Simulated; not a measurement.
## Energy of C along a strain of the cell

System: C (2 atoms in the cell).
Method: DFT r2SCAN, scalar-relativistic, plane waves, PAW, no spin polarisation.

The 5 runs differ only in the geometry, by a strain of the cell at fixed fractional positions. Against run 3, the strain is εxx = η and εyy = η. The structure derives from an entry of the Crystallography Open Database.

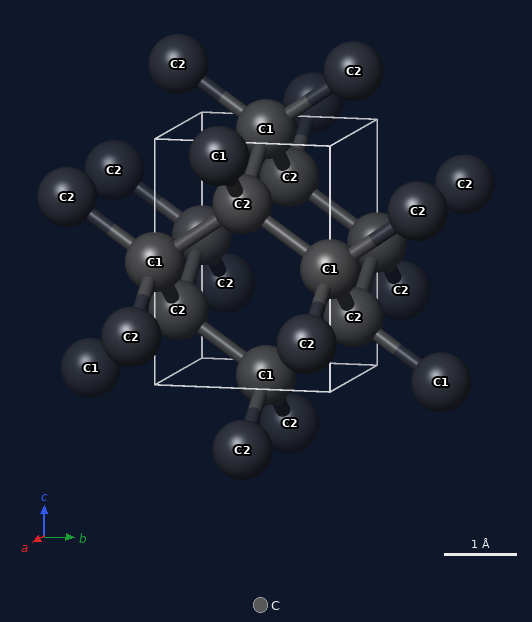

Figure 1. The structure of run 3 (ball-and-stick view of the cell 2 times as large as that of the calculation, set on its symmetry axes, seen slightly off an axis; neighbours outside the cell are drawn fainter; atoms are numbered from 1 in the order of the input).

### Input of run 3
```yaml
crystal:
  lattice:
    - [0.0, 1.7834, 1.729898]
    - [1.7834, 0.0, 1.729898]
    - [1.7834, 1.7834, 0.0]
  atoms:
    - { symbol: C, position: [0.5, 0.5, 0.5] }
    - { symbol: C, position: [0.75, 0.75, 0.75] }
basis:
  ecutwfc: 500
kpoints:
  mp_grid: { grid: [12, 12, 12] }
hamiltonian:
  xc: r2scan
scf:
  occupations: { method: gaussian, width: 0.05 }
output:
  forces: true
  stress: true
  eigenvalues: true
```

Run 2 differs from it as follows:
```diff
-    - [0.0, 1.7834, 1.729898]
-    - [1.7834, 0.0, 1.729898]
-    - [1.7834, 1.7834, 0.0]
+    - [0.0, 1.756649, 1.729898]
+    - [1.756649, 0.0, 1.729898]
+    - [1.756649, 1.756649, 0.0]
```

### Results, with one run withheld

| run | strain parameter η (%) | free energy per atom, from the lowest run given (meV) | pressure (GPa) | gap on the mesh (eV) |
| --- | --- | --- | --- | --- |
| 1 | −3.0000 | 45.75 | 45.25 | 4.60 |
| 2 | −1.5000 | ? | ? | ? |
| 3 | 0.0000 | 0.00 | 11.81 | 3.63 |
| 4 | 1.5000 | 7.73 | −2.07 | 3.19 |
| 5 | 3.0000 | 33.45 | −14.31 | 2.78 |

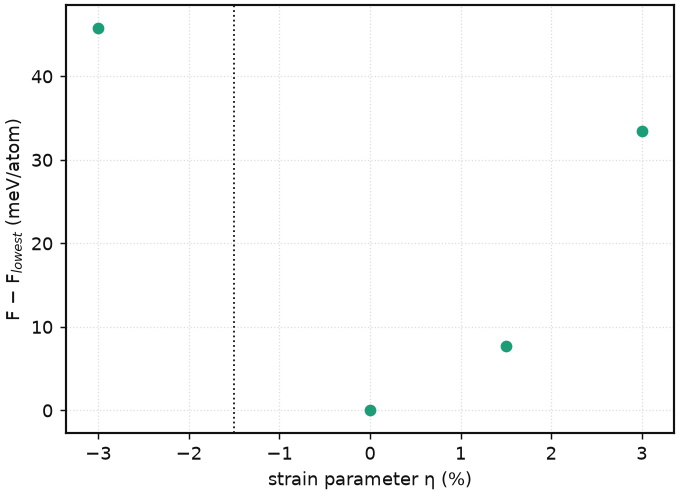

Figure 2. Free energy per atom of the runs given; the dotted line marks run 2.

Estimate the energy of run 2 from the others.

A quadratic polynomial in the coordinate, fitted to the 4 runs given, misses them by at most 0.53 meV per atom. With x = η − 0.3750, it reads F = 0.25622 + 1.2665 x + 4.3634 x² (meV per atom). At run 2 it gives 13.22 meV per atom, and the run itself gives 12.04. The fit has its minimum at η = 0.2299 %. The gap on the mesh goes, without turning, from 4.60 eV in run 1 to 2.78 eV in run 5; run 2 has 4.10 eV. These are gaps of this functional on this mesh, which can miss the band edges; they aren't the measured gap.

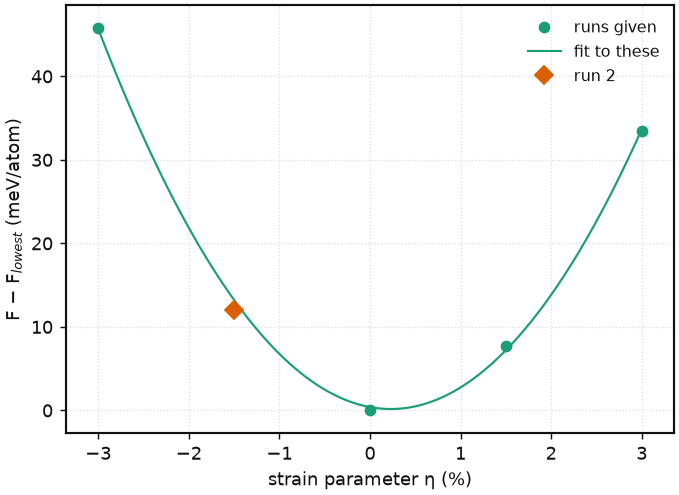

Figure 3. The fit and the withheld run.

### Output, shortened to warnings, some set-up lines, iterations and results (run 2)
```
Basis set: ecut = 500 eV, 275 PW (Γ), exchange–correlation on 72×72×80 points (64 copies of the dense FFT grid, shifted against one another)
Symmetry: 16 space group operations
k-points: 163 of 1728
Initial density: superposition of atomic densities (neutral atoms: chi_scale 0, normalization atom), corrected by the library's trained network
[...]
SCF iter   1: F=—  HF=-502.994990 eV  |F-HF|=—  |Δ(HF+E_count)|=         —  Δρ=9.32e-3  dr2=2.78e-3  dr2_τ=4.54e-1  ethr=1.77e-3  ⟨swp⟩=5.1  Hψ=8874  notcnv=0
SCF iter   2: F=—  HF=-503.056150 eV  |F-HF|=—  |Δ(HF+E_count)|=   6.12e-2  Δρ=5.85e-3  dr2=1.03e-3  dr2_τ=6.83e-5  ethr=3.47e-5  ⟨swp⟩=2.0  Hψ=3912  notcnv=0
SCF iter   3: F=—  HF=-503.056194 eV  |F-HF|=—  |Δ(HF+E_count)|=   4.36e-5  Δρ=1.43e-3  dr2=6.57e-5  dr2_τ=1.33e-5  ethr=1.28e-5  ⟨swp⟩=2.0  Hψ=1903  notcnv=0
SCF iter   4: F=—  HF=-503.056215 eV  |F-HF|=—  |Δ(HF+E_count)|=   2.14e-5  Δρ=2.18e-4  dr2=1.44e-6  dr2_τ=1.15e-7  ethr=8.21e-7  ⟨swp⟩=1.9  Hψ=1831  notcnv=0
SCF iter   5: F=-503.056216 eV  HF=-503.056216 eV  |F-HF|=2.83e-8  |Δ(HF+E_count)|=   1.13e-6  Δρ=4.08e-5  dr2=5.28e-8  dr2_τ=6.41e-9  ethr=1.80e-8  ⟨swp⟩=2.0  Hψ=1953  …
SCF iter   6: F=-503.056216 eV  HF=-503.056216 eV  |F-HF|=2.71e-11  |Δ(HF+E_count)|=   3.20e-8  Δρ=9.76e-7  dr2=2.31e-11  dr2_τ=6.28e-12  ethr=6.60e-10  ⟨swp⟩=2.5  Hψ=5272  …
SCF 1 converged in 6 iterations: F = -503.056216 eV  dr2 = 2.31e-11
SCF converged after 6 iterations
Free energy (F): -503.056216 eV
Harris-Foulkes:  -503.056216 eV  (|F-HF|=2.71e-11)
Internal energy: -503.056216 eV  (E = F + TS)
E sigma→0 (E₀):  -503.056216 eV
Fermi energy:    16.625345 eV
--- Per-component energies (eV) ---
  E_band       = 36.112432
  E_kinetic    = 188.514841
  E_local      = -116.827032  (includes V_loc(G=0)·N_el)
  E_nonlocal   = 53.323818
  E_hartree    = 25.873759
  E_xc         = -96.998052
  E_vxc        = -134.102355  (∫ρ·V_xc dr)
  E_paw        = -201.815314  (= ΣΔE_a)
  E_vpaw       = -13.613430  (= ΣTr[D̂ρ^β])
  E_aug_tail   = 0.000009  (compensation charges beyond the density's cutoff)
  E_vtau       = 7.069087  (kinetic-family band-sum trace: ∫τ·v_τ [+ j·A + Jᵃ·Aᵃ] dr)
  E_ewald      = -355.078698
  E_core_change = -0.049547  (= ΣΔE_core)
  E_smearing   = -0.000000  (= −TS)
  E_closure    = 0.000000  (closes the sum)
  Σ components = -503.056216   (vs F -503.056216, Δ=0.00e0)
--- Forces (eV/Å), atoms counted from 1 ---
  atom   1  C      0.00000000     0.00000000     0.00000000
  atom   2  C      0.00000000     0.00000000     0.00000000
  max |Σ_I F_I| component: 2.22e-16 eV/Å
--- Stress (GPa, compression-positive) ---
       22.219868       0.000000       0.000000
        0.000000      22.219868      -0.000000
        0.000000       0.000000      38.120762
  P = ⅓ Tr σ = 27.5202 GPa (275.202 kbar)
```

Time and hardware: 5 timed runs behind this (r2SCAN single point; inputs of 2 atoms) took 1.2 to 2.6 s of wall time each (median 2.5 s), on one thread (processor not recorded). The program was a development build.
